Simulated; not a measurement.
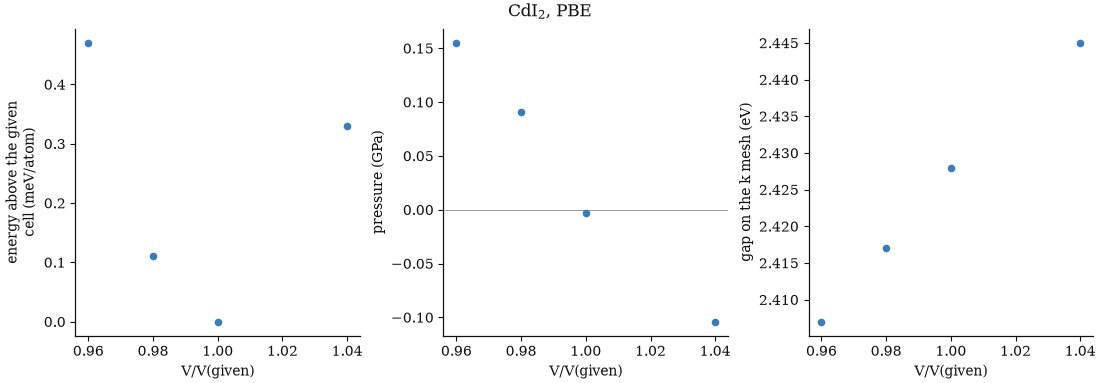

The plot gives the computed energy above the given cell, pressure and gap on the k mesh against V/V(given) for CdI₂, space group P-3m1 (No. 164).

Structure:
```cif
data_structure
_symmetry_space_group_name_H-M 'P 1'
_symmetry_Int_Tables_number 1
_cell_length_a 4.3297
_cell_length_b 4.3297
_cell_length_c 7.8151
_cell_angle_alpha 90.000
_cell_angle_beta 90.000
_cell_angle_gamma 120.000
_cell_volume 126.88
loop_
_atom_site_label
_atom_site_type_symbol
_atom_site_fract_x
_atom_site_fract_y
_atom_site_fract_z
_atom_site_occupancy
Cd1 Cd 0.00000 0.00000 0.00000 1
I1 I 0.33333 0.66667 0.21995 1
I2 I 0.66667 0.33333 0.78005 1
```

How it was computed, with an electronic-structure code: plane-wave density functional theory, PAW datasets, Gaussian smearing 0.05 eV: equation of state, the given cell scaled in volume with shape and atoms relaxed at each volume (as far as symmetry leaves them free). Level: PBE, no spin polarisation.

PAW set soft_2; wave cutoff 420 eV; k mesh 10×10×6; symmetry use detected.

V(given) is 42.29 Å³/atom.

The point at V/V(given) 1.02 is left out of the plot. What does the calculation give there?

| V/V(given) | energy above the given cell (meV/atom) | pressure (GPa) | gap on the k mesh (eV) |
| --- | --- | --- | --- |
| 1.02 | 0.13 | −0.090 | 2.438 |

Keep in mind: no dispersion term, layers or molecules are underbound; no fit given, since scatter or the place of the minimum failed its tests.

Wall times with 3 atoms in the input, where recorded: PBE fixed-volume relaxation (4 runs), 17 to 23 s each; PBE single point, 21 s. They ran on 4 threads of Arm Neoverse V2. Launch command: `dft run input.yaml --threads 4 --pin off --max-ram 7168MiB --backend cpu --events-out ev --progress --plain --runs-dir out`. Each time covers all that its run computed. The hosts were shared, and the program was a development build.
